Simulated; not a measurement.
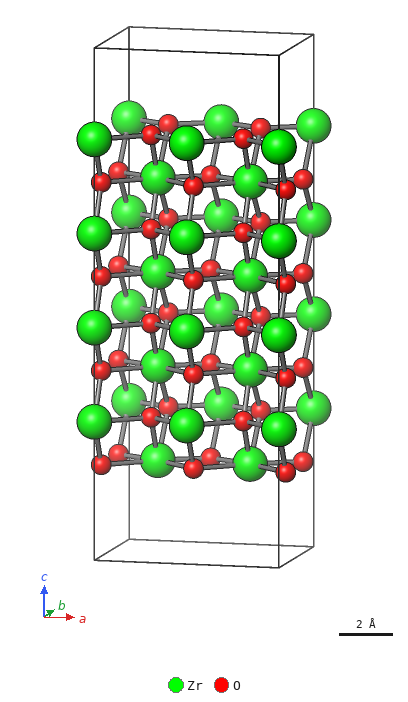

The structure as given in the input (ball-and-stick view of the 2 × 1 repeat of the cell, with the vacuum cut short, seen slightly off an axis). An atom can appear more than once, as a periodic image.

ZrO₂: single-point calculation (part 1 of 2)

ZrO₂ (slab, 24 atoms in the cell), computed with DFT, r2SCAN, plane waves, PAW, Ueff = 4 eV on Zr d, no spin polarisation.

The structure derives from an entry of the Crystallography Open Database. Figures and captions count atoms from 1; the log counts them from 0 in places.

## Log
```
Zr: projections on atomic orbitals take those of the free atom [Ar 3d10] 4s2 4p6 4d2 5s2, of charge +0.00 (hamiltonian.pseudopotentials.projection_atoms); the dataset's partial waves leave at most 4.4e-6 of an orbital's norm unspanned inside its sphere
O: projections on atomic orbitals take those of the free atom [He] 2s2 2p4, of charge +0.00 (hamiltonian.pseudopotentials.projection_atoms); the dataset's partial waves leave at most 1.9e-8 of an orbital's norm unspanned inside its sphere
Engine: dft, x86_64-unknown-linux-gnu
Pseudopotentials: kind: paw
Pseudopotential: Zr, paw, valence charge 12, recommended cutoff 500 eV (meta_gga), Zr.paw
Pseudopotential: O, paw, valence charge 6, recommended cutoff 500 eV (meta_gga), O.paw
Functional definition: r2SCAN
  parameter k0 = 0.174
  parameter k1 = 0.065
  parameter a1 = 4.9479
  exchange = r2scan_x(k0 = k0, k1 = k1, a1 = a1)
  correlation = r2scan_c
Crystal: 24 atoms, lattice volume = 519.771 Å³
Basis set: ecut = 500 eV, 13267 PW (Γ), exchange–correlation on 108×160×864 points (64 copies of the dense FFT grid, shifted against one another)
Bands: 120, of which v1, the nominal top of the filled ones, is band 96 counted from 1 (95 counted from 0)
Symmetry: 2 space group operations
k-points: 12 of 35 (time reversal used)
Non-local potential: Zr, projectors of the file, l = 0: 3, l = 1: 2, l = 2: 2, l = 3: 2
Non-local potential: O, projectors of the file, l = 0: 2, l = 1: 2, l = 2: 1
PAW form: soft (Blöchl's): semilocal exchange-correlation on the pseudo side does not see the compensation charge
PAW frozen core: Zr, regenerated for the run's functional (the file was generated under x = pbe(κ = 0.804, μ = 0.2195149727645171), c = pbe(β = 0.06672455060314922))
PAW frozen core: O, regenerated for the run's functional (the file was generated under x = pbe(κ = 0.804, μ = 0.2195149727645171), c = pbe(β = 0.06672455060314922))
PAW one-centre angular grid: Zr, 590 points (default); XC on 160 Gauss nodes
PAW one-centre angular grid: O, 302 points (default); XC on 160 Gauss nodes
Initial density: superposition of atomic densities (neutral atoms: chi_scale 0, normalization atom)
Initial wavefunctions: pseudopotential atomic-orbital guess
Functional: x = r2scan, c = r2scan; τ floored in thin density (d = 2e-4 eV/Å³)
SCF iter   1: F=-42594.059162 eV  HF=-42717.488009 eV  |F-HF|=1.23e2  |Δ(HF+E_count)|=         —  Δρ=1.58e-1  dr2=1.51e2  dr2_τ=1.17e1  ethr=3.10e-3  p=0.000 e·Å  D=1.97e-13 V/Å  ΔV_dip=-0.00 eV  dr2_dipole=1.30e-9  V_vac-E_F(+/−)=8.00/8.00 eV  ⟨swp⟩=8.0  Hψ=6965  notcnv=0  defer=2
efield: sawtooth ramp at fractional position 0.9800 (placed from the atoms, in the widest stretch of the axis that holds none; the zero of the levels goes with the place), width 0.0400; the density the first Hamiltonian is built on has a dipole p = 0.000 e·Å; the dipole correction subtracts the counter field D = 1.97e-13 V/Å, which shifts the + side's vacuum level by -0.00 eV against the − side's; the planar-averaged density in the ramp window peaks in size at 1.5e-6 e/Å³
preconditioner: auto → Resta (q_TF=auto, 2.311 Å⁻¹)  ε∞=2.1  [insulator: Δε(μ)=7.846 eV  Ē_g=20.161 eV  σ=0.050 eV  W_gap=1.00  n_scr=116 (ndim 8)  ℏωp=21.6 eV  f_vac=0.422  D(μ)=0.00/eV (n_scr^D=0)  ε∞_Penn≈2.1  vacuum switching on, ρ_ref=2.9e-2 e/Å³]
SCF iter   2: F=-42672.237749 eV  HF=-42674.087874 eV  |F-HF|=1.85e0  |Δ(HF+E_count)|=    4.34e1  Δρ=6.35e-2  dr2=8.23e0  dr2_τ=7.03e0  ethr=3.10e-3  p=-0.000 e·Å  D=-4.76e-5 V/Å  ΔV_dip=0.00 eV  dr2_dipole=7.85e-8  V_vac-E_F(+/−)=3.34/3.34 eV  ⟨swp⟩=4.1  Hψ=3701  notcnv=0  defer=240
SCF iter   3: F=-42674.235371 eV  HF=-42674.495555 eV  |F-HF|=2.60e-1  |Δ(HF+E_count)|=   4.08e-1  Δρ=2.50e-2  dr2=2.02e0  dr2_τ=1.68e-1  ethr=3.10e-3  p=0.000 e·Å  D=5.81e-6 V/Å  ΔV_dip=-0.00 eV  dr2_dipole=7.58e-10  V_vac-E_F(+/−)=3.43/3.43 eV  ⟨swp⟩=2.4  Hψ=2440  notcnv=0  defer=238
SCF iter   4: F=-42673.720958 eV  HF=-42674.815564 eV  |F-HF|=1.09e0  |Δ(HF+E_count)|=   3.20e-1  Δρ=1.65e-2  dr2=1.31e0  dr2_τ=1.61e-1  ethr=1.05e-3  p=-0.000 e·Å  D=-5.00e-6 V/Å  ΔV_dip=0.00 eV  dr2_dipole=9.20e-9  V_vac-E_F(+/−)=2.19/2.19 eV  ⟨swp⟩=4.3  Hψ=2511  notcnv=0  defer=238
SCF iter   5: F=-42674.510912 eV  HF=-42674.567353 eV  |F-HF|=5.64e-2  |Δ(HF+E_count)|=   2.48e-1  Δρ=3.48e-3  dr2=7.97e-2  dr2_τ=5.04e-3  ethr=6.84e-4  p=0.000 e·Å  D=1.11e-5 V/Å  ΔV_dip=-0.00 eV  dr2_dipole=3.89e-9  V_vac-E_F(+/−)=2.34/2.34 eV  ⟨swp⟩=3.3  Hψ=2394  notcnv=0  defer=236
SCF iter   6: F=-42674.514784 eV  HF=-42674.567449 eV  |F-HF|=5.27e-2  |Δ(HF+E_count)|=   9.56e-5  Δρ=2.72e-3  dr2=6.33e-2  dr2_τ=4.87e-3  ethr=4.15e-5  p=-0.000 e·Å  D=-1.64e-5 V/Å  ΔV_dip=0.00 eV  dr2_dipole=1.29e-8  V_vac-E_F(+/−)=2.49/2.49 eV  ⟨swp⟩=3.8  Hψ=2784  notcnv=0  defer=236
SCF iter   7: F=-42674.543721 eV  HF=-42674.558374 eV  |F-HF|=1.47e-2  |Δ(HF+E_count)|=   9.07e-3  Δρ=1.47e-3  dr2=1.84e-2  dr2_τ=5.23e-4  ethr=3.30e-5  p=-0.000 e·Å  D=-4.68e-6 V/Å  ΔV_dip=0.00 eV  dr2_dipole=1.22e-9  V_vac-E_F(+/−)=2.45/2.45 eV  ⟨swp⟩=2.4  Hψ=1746  notcnv=0  defer=236
SCF iter   8: F=-42674.553722 eV  HF=-42674.554430 eV  |F-HF|=7.08e-4  |Δ(HF+E_count)|=   3.94e-3  Δρ=3.99e-4  dr2=9.93e-4  dr2_τ=4.03e-5  ethr=9.60e-6  p=-0.000 e·Å  D=-2.83e-7 V/Å  ΔV_dip=0.00 eV  dr2_dipole=1.58e-11  V_vac-E_F(+/−)=2.41/2.41 eV  ⟨swp⟩=2.2  Hψ=1844  notcnv=0  defer=236
SCF iter   9: F=-42674.554286 eV  HF=-42674.554302 eV  |F-HF|=1.55e-5  |Δ(HF+E_count)|=   1.29e-4  Δρ=7.70e-5  dr2=4.16e-5  dr2_τ=3.49e-6  ethr=5.17e-7  p=-0.000 e·Å  D=-6.14e-7 V/Å  ΔV_dip=0.00 eV  dr2_dipole=1.68e-11  V_vac-E_F(+/−)=2.40/2.40 eV  ⟨swp⟩=2.0  Hψ=2268  notcnv=0  defer=236
SCF iter  10: F=-42674.553995 eV  HF=-42674.553996 eV  |F-HF|=5.78e-7  |Δ(HF+E_count)|=   3.06e-4  Δρ=2.11e-5  dr2=1.77e-6  dr2_τ=3.17e-7  ethr=2.17e-8  p=0.000 e·Å  D=3.37e-7 V/Å  ΔV_dip=-0.00 eV  dr2_dipole=6.52e-13  V_vac-E_F(+/−)=2.40/2.40 eV  ⟨swp⟩=2.0  Hψ=2211  notcnv=0  defer=236
SCF iter  11: F=-42674.553996 eV  HF=-42674.553996 eV  |F-HF|=1.42e-7  |Δ(HF+E_count)|=   3.24e-7  Δρ=9.76e-6  dr2=4.00e-7  dr2_τ=6.87e-8  ethr=9.22e-10  p=0.000 e·Å  D=1.71e-7 V/Å  ΔV_dip=-0.00 eV  dr2_dipole=8.78e-13  V_vac-E_F(+/−)=2.40/2.40 eV  ⟨swp⟩=2.0  Hψ=1972  notcnv=0  defer=236
SCF iter  12: F=-42674.553996 eV  HF=-42674.553996 eV  |F-HF|=1.39e-8  |Δ(HF+E_count)|=   6.85e-8  Δρ=2.36e-6  dr2=1.77e-8  dr2_τ=2.43e-9  ethr=5.21e-11  p=-0.000 e·Å  D=-4.60e-8 V/Å  ΔV_dip=0.00 eV  dr2_dipole=9.07e-14  V_vac-E_F(+/−)=2.40/2.40 eV  ⟨swp⟩=26.2  Hψ=10925  notcnv=0
SCF 1 converged in 12 iterations: F = -42674.553996 eV  dr2 = 1.77e-8
  greatest PAW one-centre occupation: 0.990 electrons in one spin orbital (limit 2), on the Zr atom at site 18 (counted from 0), in its partial waves of l = 1
```

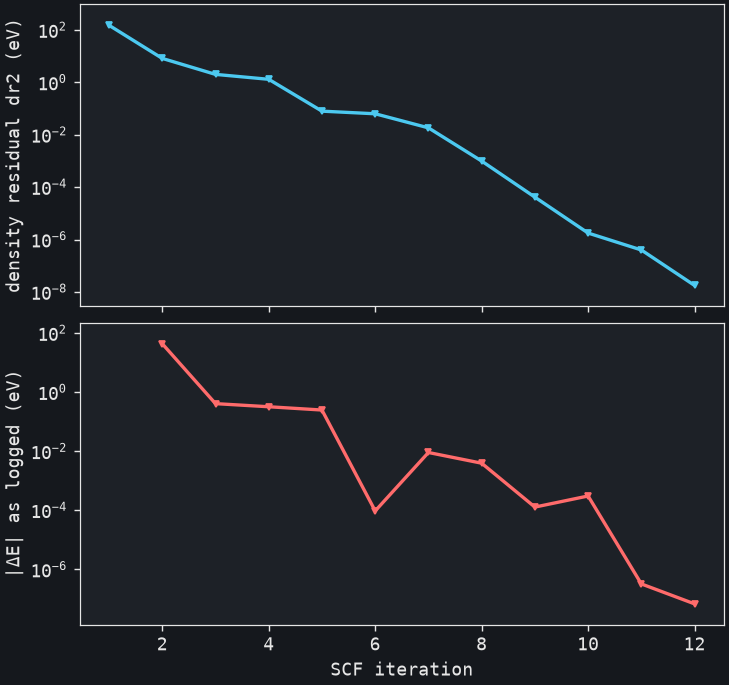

Convergence of the self-consistent field: density residual dr2 and size of the energy change against the SCF iteration. The residual falls at every step.

```
SCF converged after 12 iterations
Free energy (F): -42674.553996 eV
Harris-Foulkes:  -42674.553996 eV  (|F-HF|=1.39e-8)
Internal energy: -42674.553996 eV  (E = F + TS)
E sigma→0 (E₀):  -42674.553996 eV
Fermi energy:    5.827163 eV
Dipole field:    D = 0.000000 V/Å  (p = 0.000001 e·Å, saw-weighted, corrected)
Work function:   Φ+ = 2.3991 eV   Φ− = 2.3991 eV
Levels:          The Fermi level and band energies are counted from a zero that moves with the ramp; work functions are not
--- Per-component energies (eV) ---
  E_band       = -2172.671522
  E_kinetic    = 5500.660870
  E_local      = -197622.444700  (includes V_loc(G=0)·N_el)
  E_nonlocal   = 1351.862643
  E_hartree    = 96498.633730
  E_xc         = -2440.281159
  E_vxc        = -3405.966723  (∫ρ·V_xc dr)
  E_hubbard    = 24.206415  (on-site DFT+U / exact-exchange correction)
  E_vhub       = 17.928600  (the Hubbard potential's part of the band-sum identity)
  E_paw        = -26314.835598  (= ΣΔE_a)
  E_vpaw       = -1220.437391  (= ΣTr[D̂ρ^β])
  E_aug_tail   = 0.016825  (compensation charges beyond the density's cutoff)
  E_vtau       = 208.467254  (kinetic-family band-sum trace: ∫τ·v_τ [+ j·A + Jᵃ·Aᵃ] dr)
  E_efield     = 0.000000  (sawtooth field / dipole correction)
  E_vefield    = 0.000000  (∫n·V_field dr)
  E_ewald      = 80329.455965
  E_core_change = -1.828988  (= ΣΔE_core)
  E_smearing   = -0.000000  (= −TS)
  E_closure    = -0.000000  (closes the sum)
  Σ components = -42674.553996   (vs F -42674.553996, Δ=0.00e0)
--- Forces (eV/Å), atoms counted from 1 ---
  atom   1  Zr     0.00000000    -1.43468472     3.67468308
  atom   2  O      0.00000000    -0.66341020    -1.00543319
  atom   3  O      0.00000000     1.61579241    -0.99325718
  atom   4  Zr     0.00000000     0.65704219    -1.75790786
  atom   5  O      0.00000000    -0.86735121    -0.29356286
  atom   6  O      0.00000000     0.31073147    -0.52221589
  atom   7  Zr     0.00000000     0.08247122     0.12552340
  atom   8  O      0.00000000     0.23890379     0.05422817
  atom   9  O      0.00000000     0.34916342     0.06474849
  atom  10  Zr     0.00000000     0.00167371    -0.00907626
  atom  11  O      0.00000000    -0.29076951    -0.00852422
  atom  12  O      0.00000000    -0.28766703    -0.00924205
  atom  13  Zr     0.00000000    -0.00167379     0.00907712
  atom  14  O      0.00000000     0.29076928     0.00852399
  atom  15  O      0.00000000     0.28766733     0.00924182
  atom  16  Zr     0.00000000    -0.08247111    -0.12552234
  atom  17  O      0.00000000    -0.23890399    -0.05422843
  atom  18  O      0.00000000    -0.34916329    -0.06474910
  atom  19  Zr     0.00000000    -0.65704229     1.75790977
  atom  20  O      0.00000000     0.86735104     0.29356246
  atom  21  O      0.00000000    -0.31073128     0.52221519
  atom  22  Zr     0.00000000     1.43468482    -3.67468260
  atom  23  O      0.00000000     0.66340999     1.00543299
  atom  24  O      0.00000000    -1.61579215     0.99325702
  max |Σ_I F_I| component: 1.52e-6 eV/Å
--- Stress (GPa, compression-positive) ---
       -2.230903       0.000000       0.000000
        0.000000       0.568888       0.798666
        0.000000       0.798664       0.238734
  P = ⅓ Tr σ = -0.4744 GPa (-4.744 kbar)
--- Band table (eV; the first three rows and the last of 12) ---
```

Timing: the run behind this (24 atoms in its input) took 2.3 min of wall time on 2 threads of Intel Xeon Platinum 8488C (Sapphire Rapids), with a peak memory of 2.6 GiB. Launch command: `dft run input.yaml --threads 2 --pin off --max-ram 5120MiB --backend cpu --events-out ev --progress --plain --runs-dir out`. The host was shared, and the program was a development build.
